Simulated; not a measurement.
Consider HgS.

```
Hg S
1.0
    -5.93010    5.93010    0.00000
    -5.93010    0.00000    5.93010
     0.00000    5.93010    5.93010
Hg S
8 8
Direct
  0.00000 0.00000 0.50000
  0.50000 0.00000 0.50000
  0.00000 0.50000 0.50000
  0.00000 0.00000 0.00000
  0.50000 0.50000 0.50000
  0.50000 0.00000 0.00000
  0.00000 0.50000 0.00000
  0.50000 0.50000 0.00000
  0.87500 0.87500 0.37500
  0.37500 0.87500 0.37500
  0.87500 0.37500 0.37500
  0.87500 0.87500 0.87500
  0.37500 0.37500 0.37500
  0.37500 0.87500 0.87500
  0.87500 0.37500 0.87500
  0.37500 0.37500 0.87500
```

Space group F-43m; a cell that goes back to a database of computed crystals (as listed there, or changed since), not necessarily the ambient phase.

Method: DFT r2SCAN, scalar-relativistic, plane waves, PAW.

Question: What will maps of the valence pseudo-density and electron localisation function show?

Answer: Hg–S (2.57 Å): ρ is about 0.44 e/Å³ halfway; the ELF peaks at about 0.90 in the valence shell of S, 0.8 Å from its nucleus, and drops to about 0.20 between the two atoms.

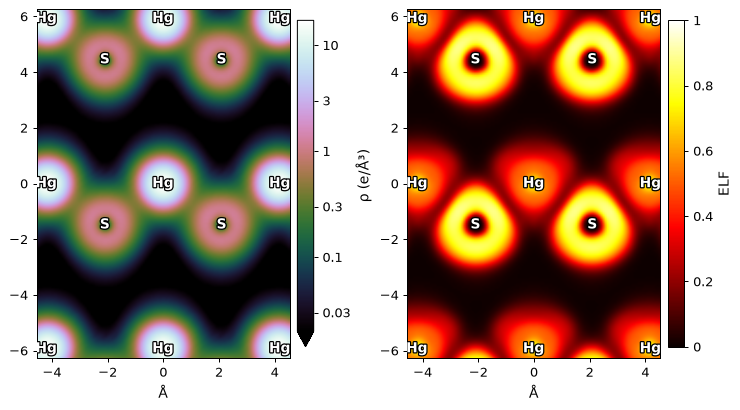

Computed valence pseudo-density and electron localisation function on the (101̄) plane of the calculation cell, in this order. 

In a PAW calculation such maps are meaningful between the atoms, not at the nuclei.

Cost: the r2SCAN cell relaxation behind this (16 atoms in its input) needed 4.4 min (wall time) on 2 threads of Intel Xeon at 2.5 GHz (Skylake/Cascade Lake), with a peak memory of 2.2 GiB. Launch command: `dft run input.yaml --threads 2 --pin off --max-ram 5120MiB --backend cpu --events-out ev --progress --plain --runs-dir out`. The host was shared, and the program was a development build.
